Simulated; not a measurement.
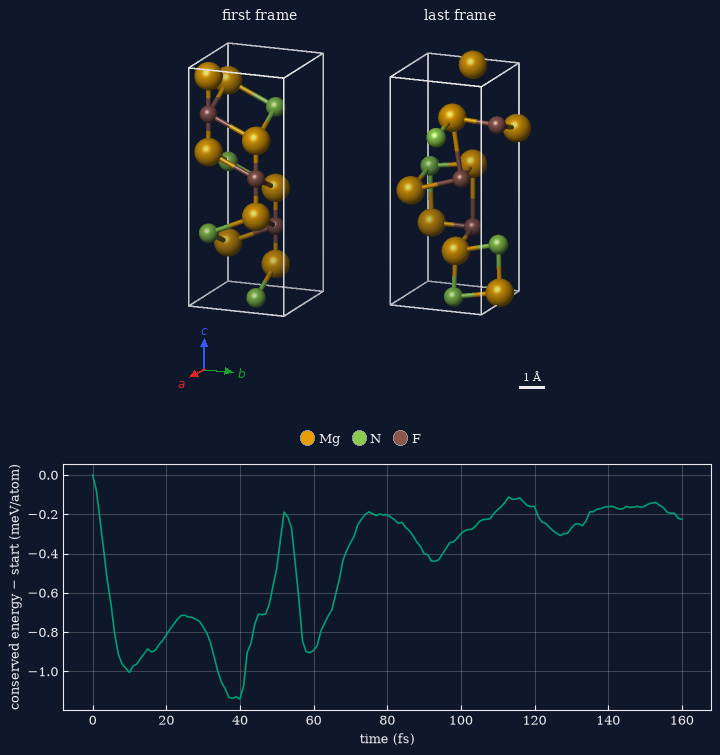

Molecular dynamics of Mg2NF with an F vacancy (15 atoms in the cell), 160 fs long. The picture is a ball-and-stick view of the simulation cell, seen slightly off an axis. Bonds to atoms that aren't drawn are left out.

Theory: DFT PBE-D3(BJ), scalar-relativistic, plane waves, PAW. Run with plane-wave cutoff 420 eV; k-point mesh 3 × 3 × 1; Fermi-Dirac smearing 0.05 eV; Langevin thermostat and barostat (NPT); set temperature 500 K; time step 1 fs; friction 0.02 per fs; target pressure 20 GPa.

Question: How well is the energy conserved, and can the run be trusted?

Answer: The conserved quantity stays between −1.1 and 0 meV per atom of its start. A straight-line fit has a slope that amounts to +0.8 meV per atom over 160 fs (0.2 % of the mean kinetic energy), and the ripple about it is under 0.1 % of the kinetic energy's fluctuation. With a drift under 2 % and a ripple under 7 %, the integration is accurate. Over the second half the temperature averages 1024 K (spread ±284 K). That is above the set 500 K, because the structure releases potential energy faster than the thermostat removes it. The potential energy is still drifting at the end, so the run hasn't reached equilibrium. The potential energy in the second half lies on average 1624 meV per atom below the first frame. The first frame is far from relaxed (force components up to 10.9 eV/Å), so much of the motion is the structure settling. The mean pressure there is 20.8 GPa. The volume ends −12.2 % from the start.

Limits of the set-up: the cell has an odd number of electrons but was run without spin polarisation; the k-point mesh is coarse for a cell with partly filled bands; the periodic images lie only 4.2 Å apart, so the values are limited by the cell's size.

Cost: 14 min on 1 thread of Arm Neoverse V1 (shared host), peak memory 0.43 GiB.
